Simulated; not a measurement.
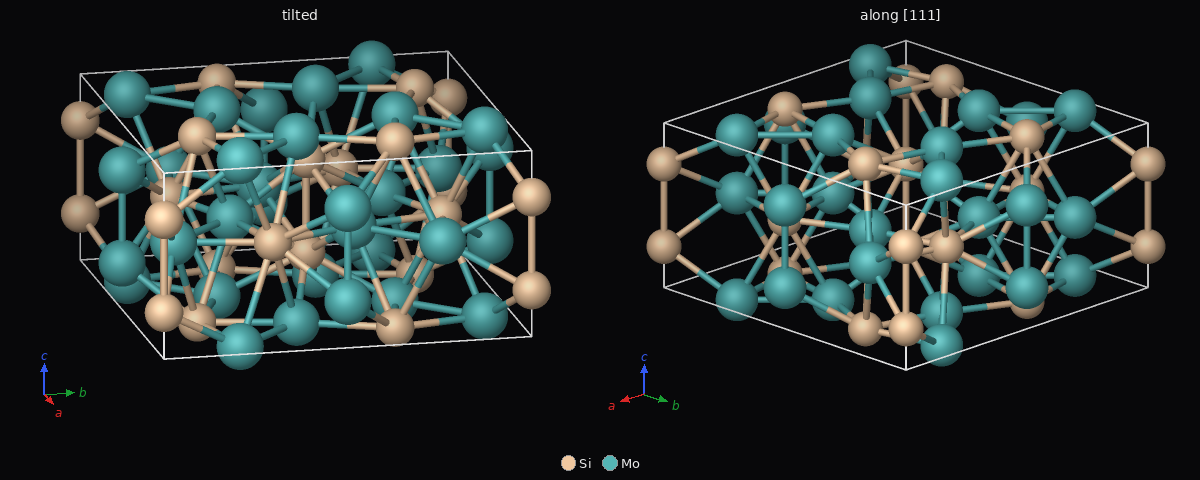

The image is a ball-and-stick drawing of a crystal, viewed slightly off an axis and along [111]. The frame is the conventional unit cell; atoms at its boundary are shown with their periodic copies. Cell: a = 9.924 Å, b = 9.924 Å, c = 5.081 Å, α = 90.00°, β = 90.00°, γ = 90.00°.

The stoichiometry is Si3Mo5. The symmetry is that of I4/mcm (No. 140), on a body-centred tetragonal lattice. The cell has 32 atoms, namely 12 Si, 20 Mo. The numbers of neighbours within bonding distance are Si 10 and Mo 6 to 7 (mean 6.8). Some metal-metal contacts may not be counted.

It derives from a structure based on an entry of the Crystallography Open Database. It was relaxed at fixed volume with the program, DFT r2SCAN, scalar-relativistic, plane waves, PAW.

At this level of theory the run's own cell isn't at rest (stretched, at -20 GPa), so its distances can differ from those at equilibrium, the more so the softer the solid.

The r2SCAN fixed-volume relaxation behind this (16 atoms in its input) took 2.8 min on 4 threads of Intel Xeon at 2.7 GHz, with a peak memory of 2.6 GiB. The host was shared, so the time is rough. The program was a development build.
